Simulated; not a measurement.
```
CELL_PARAMETERS angstrom
0.00000 7.65226 0.00000
-7.65226 3.82613 0.00000
0.00000 3.82613 7.65226
ATOMIC_POSITIONS crystal
Cu 0.50000 0.50000 0.50000
W 0.25815 0.50000 0.98369
W 0.00000 0.50000 0.50000
W 0.74185 0.50000 0.01631
W 0.25815 0.98369 0.50000
W 0.74185 0.01631 0.50000
W 0.50000 0.00000 0.00000
W 0.00000 0.00000 0.00000
O 0.37535 0.00060 0.24870
O 0.12405 0.00060 0.75130
O 0.87595 0.99940 0.24870
O 0.62465 0.99940 0.75130
O 0.12614 0.50000 0.24773
O 0.62588 0.50000 0.24824
O 0.37412 0.50000 0.75176
O 0.87386 0.50000 0.75227
O 0.75000 0.00000 0.00000
O 0.50000 0.00000 0.50000
O 0.25000 0.00000 0.00000
O 0.00000 0.00000 0.50000
O 0.50000 0.50000 0.00000
O 0.00000 0.50000 0.00000
O 0.75729 0.50000 0.50000
O 0.24271 0.50000 0.50000
O 0.62588 0.24824 0.50000
O 0.37535 0.24870 0.00060
O 0.12614 0.24773 0.50000
O 0.87595 0.24870 0.99940
O 0.37412 0.75176 0.50000
O 0.87386 0.75227 0.50000
O 0.62465 0.75130 0.99940
O 0.12405 0.75130 0.00060
```

Spin-polarised.

Theory: DFT PBE, scalar-relativistic, plane waves, PAW.

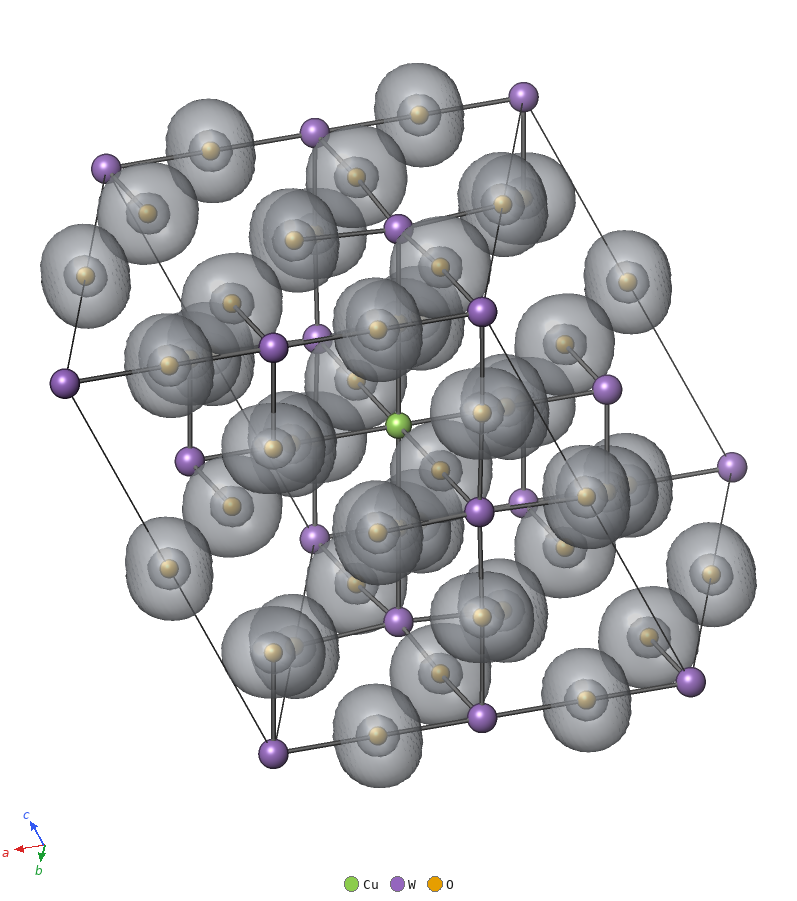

CuW$_{7}$O$_{24}$ (cell with a defect). Isosurface of the electron localisation function at 0.7 (grey), seen at an oblique angle. Only the valence region is drawn (cores and ρ < 0.01 e/Å³ removed). Sticks mark near contacts.

In a PAW calculation such maps are meaningful between the atoms, not at the nuclei.

> Identify the bonds, lone pairs and shells in this picture.

At this value the surface marks out 24 regions wrapped around O (the valence shell of each), counted in one cell of 32 atoms. Regions shared between cells count once. Profiles from the grid: W–O (1.77 Å): the ELF peaks at about 0.75 in the valence shell of O, 0.5 Å from its nucleus, and drops to about 0.25 between the two atoms. Cu–O (1.93 Å): the ELF peaks at about 0.85 in the valence shell of O, 0.6 Å from its nucleus, and is about 0.20 at the midpoint (no localised pair shows between them).

Run time: a run of the PBE relaxation behind this (32 atoms in its input) took 3.7 min on 4 threads of Arm Neoverse V2, with a peak memory of 1.7 GiB. Launch command: `dft run input.yaml --threads 4 --pin off --max-ram 8192MiB --backend cpu --events-out ev --progress --plain --runs-dir out`. The host was shared, and the program was a development build.
